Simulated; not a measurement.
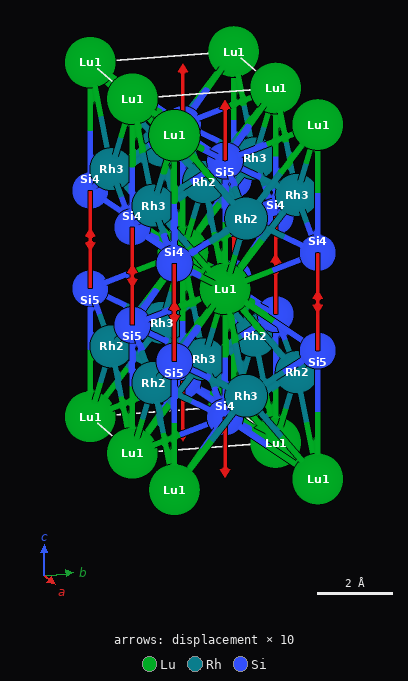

This is a relaxation of a crystal of LuSi₂Rh₂ (set up in I4/mmm). The starting structure is drawn; red arrows show the displacements (the part carried along by the change of the cell is left out), 10 times their true length.

Style: ball-and-stick. Shown: the conventional cell (2 times the calculation's cell), repeated 2 × 1 × 1 with one cell outlined, slightly off an axis. Lengths and directions refer to the drawn axes.

The run lets cell and atoms move.

Method: Kohn-Sham DFT of a periodic cell, PBEsol, built-in PAW.

The input:
```yaml
crystal:
  lattice:
    - [-2.0025, 2.0025, 4.915]
    - [2.0025, -2.0025, 4.915]
    - [2.0025, 2.0025, -4.915]
  atoms:
    - { symbol: Lu, position: [0.0, 0.0, 0.0] }
    - { symbol: Rh, position: [0.25, 0.75, 0.5] }
    - { symbol: Rh, position: [0.75, 0.25, 0.5] }
    - { symbol: Si, position: [0.638, 0.638, 0.0] }
    - { symbol: Si, position: [0.362, 0.362, 0.0] }
hamiltonian:
  xc: pbesol
  pseudopotentials: { kind: paw }
kpoints:
  mp_grid: { grid: [9, 9, 9] }
scf:
  occupations: { method: fermi_dirac, width: 0.05 }
output:
  forces: true
  stress: true
  eigenvalues: true
relax:
  f_tol: 0.01
  max_steps: 40
  cell: { stress_tol: 0.05 }
```

Command:
```bash
dft run input.yaml --threads 2 --pin off --max-ram 5632MiB --backend cpu --events-out ev --progress --plain --runs-dir out
```

Which element moves most?

Silicon: up to 0.17 Å, against 0.00 Å for rhodium.

What did the optimiser do to the structure, and how much energy did it gain?

The energy falls by 118 meV per atom in 5 accepted moves (6 points after the start). Largest force component: 3.2 eV/Å at the start, 0.0005 eV/Å at the end. The pressure goes from 6.26 to −0.01 GPa. The SCF was repeated once at an unchanged geometry on a basis and grid sized afresh for the cell, which shifted the energy by 0.1 meV per atom at most. The largest moves relative to the cell, 0.17 Å, are those of Si4 and Si5. Si5 goes along +c. Rh and Lu stay in place. The drawn cell changes as follows: a = b 4.005 → 3.984 Å (−0.5 %), c 9.830 → 9.827 Å (0.0 %); the volume changes by −1.1 %. Some distances before and after: Si4–Si5 2.713 → 2.364 Å, Lu1–Si4 3.558 → 3.732 Å, Lu1–Si4 (another image) 3.140 → 3.055 Å, Rh2–Si4 2.285 → 2.365 Å. The space group stays I4/mmm (No. 139). Cost: 78 s on 2 threads of AMD EPYC 7R43 64-Core Processor (Zen 3), with other jobs on the host, peak memory 0.57 GiB.
